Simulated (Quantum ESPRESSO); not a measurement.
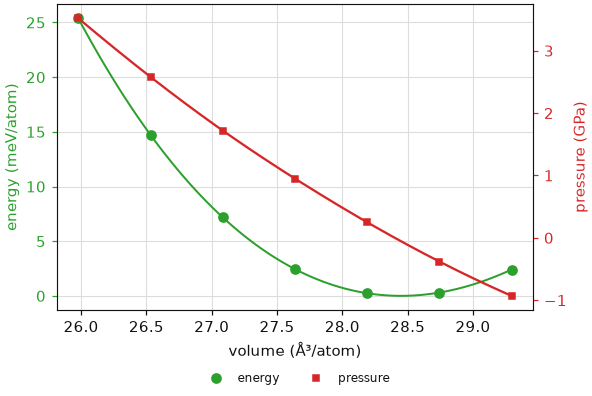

Plotted: energy and pressure against volume for CaCd, space group Pm-3m (No. 221).

Cell as given: a = 3.809 Å, b = 3.809 Å, c = 3.809 Å, α = 90.00°, β = 90.00°, γ = 90.00°; 2 atoms.

Computed with Quantum ESPRESSO 7.5: plane-wave DFT, no spin polarisation; energies at scaled volumes of the given cell, shape and fractions fixed, counted from the fit's minimum, third-order Birch-Murnaghan fit. Level: PBE.

| setting | value |
| --- | --- |
| k mesh | 7×7×7 |
| occupations | Fermi–Dirac |
| smearing width | 0.05 eV |
| potentials | SSSP 1.3 efficiency PBE |
| wave cutoff | 816.3 eV |
| density cutoff | 6531 eV |

Tabulate the plotted points.

```json
{"volume (Å³/atom)": "25.98", "energy (meV/atom)": "25.38", "pressure (GPa)": "3.52"}
{"volume (Å³/atom)": "26.53", "energy (meV/atom)": "14.72", "pressure (GPa)": "2.58"}
{"volume (Å³/atom)": "27.08", "energy (meV/atom)": "7.18", "pressure (GPa)": "1.72"}
{"volume (Å³/atom)": "27.64", "energy (meV/atom)": "2.45", "pressure (GPa)": "0.95"}
{"volume (Å³/atom)": "28.19", "energy (meV/atom)": "0.23", "pressure (GPa)": "0.25"}
{"volume (Å³/atom)": "28.74", "energy (meV/atom)": "0.31", "pressure (GPa)": "-0.38"}
{"volume (Å³/atom)": "29.30", "energy (meV/atom)": "2.41", "pressure (GPa)": "-0.93"}
```

The PBE equation of state behind this (2 atoms in its input) took 2.9 min (wall time) on one thread of Arm Neoverse V2. The command was `OMP_NUM_THREADS=1 pw.x -in pw.in > pw.out`. The host was shared, so the time is rough.
